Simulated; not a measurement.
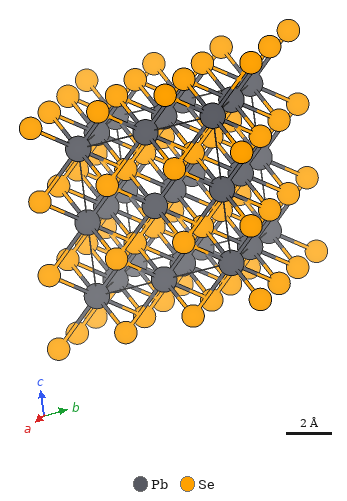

Starting frame of a dynamics run of a 16-atom cell of PbSe (built on the measured structure type). A ball-and-stick model of the reduced simulation cell, seen slightly off an axis. Bonds to atoms that aren't drawn are left out. Lengths and directions refer to the drawn axes.

Computed with DFT, PBE, plane waves, PAW.

Input file:
```yaml
crystal:
  lattice:
    - [0.0, 6.139378729, 6.139378729]
    - [6.139378729, 0.0, 6.139378729]
    - [6.139378729, 6.139378729, 0.0]
  atoms:
    - { symbol: Pb, position: [0.0, 0.0, 0.0] }
    - { symbol: Se, position: [0.25, 0.25, 0.25] }
    - { symbol: Pb, position: [0.0, 0.0, 0.5] }
    - { symbol: Se, position: [0.25, 0.25, 0.75] }
    - { symbol: Pb, position: [0.0, 0.5, 0.0] }
    - { symbol: Se, position: [0.25, 0.75, 0.25] }
    - { symbol: Pb, position: [0.0, 0.5, 0.5] }
    - { symbol: Se, position: [0.25, 0.75, 0.75] }
    - { symbol: Pb, position: [0.5, 0.0, 0.0] }
    - { symbol: Se, position: [0.75, 0.25, 0.25] }
    - { symbol: Pb, position: [0.5, 0.0, 0.5] }
    - { symbol: Se, position: [0.75, 0.25, 0.75] }
    - { symbol: Pb, position: [0.5, 0.5, 0.0] }
    - { symbol: Se, position: [0.75, 0.75, 0.25] }
    - { symbol: Pb, position: [0.5, 0.5, 0.5] }
    - { symbol: Se, position: [0.75, 0.75, 0.75] }
kpoints:
  mp_grid: { grid: [2, 2, 2] }
hamiltonian:
  xc: pbe
scf:
  occupations: { method: fermi_dirac, width: 0.052 }
md:
  ensemble: nve
  temperature: 600
  timestep: 1.5
  n_steps: 40
  initial_velocities: maxwell_boltzmann
  seed: 9739
```

Command:
```bash
dft run input.yaml --threads 4 --pin off --max-ram 3686MiB --backend cpu --events-out ev --progress --plain --runs-dir out
```

Question: What does the trajectory do?

Answer: Over the second half the temperature averages 346 K (spread ±68 K). The potential energy still changes at the end, so equilibrium isn't shown. The potential energy in the second half lies on average 30.8 meV per atom above the first frame. Root-mean-square distances from the starting positions over the second half, with the common drift of all atoms taken out: Se 0.15 Å, Pb 0.12 Å. The run lasts only 60 fs, too short to tell vibration from diffusion. The total energy stays between −6.3e−05 and 0.0099 meV per atom of its start. A straight-line fit has a slope that amounts to +0.011 meV per atom over 60 fs (under 0.1 % of the mean kinetic energy), its mean offset in the second half is under 0.1 %, and the ripple about the line is under 0.1 % of the kinetic energy's fluctuation. With a drift under 2 % and a ripple under 7 %, the integration is accurate.

Along the run (each row but the first and the last is the mean over the interval that it begins):

```csv
time (fs),potential energy (meV/atom),T (K)
0.0,0.0,600
9.0,3.4,572
18.0,9.2,524
27.0,17.2,458
36.0,26.2,384
45.0,34.7,313
54.0,39.1,277
```

The paths of the atoms, magnified 3 times:

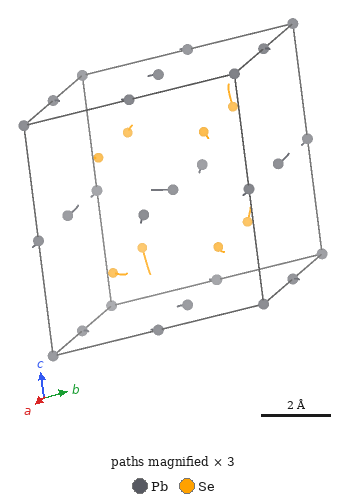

The PBE dynamics run behind this (16 atoms in its input) took 2.9 min of wall time on 4 threads of Arm Neoverse V2, with a peak memory of 2 GiB. The host was shared with other jobs. The program was a development build.
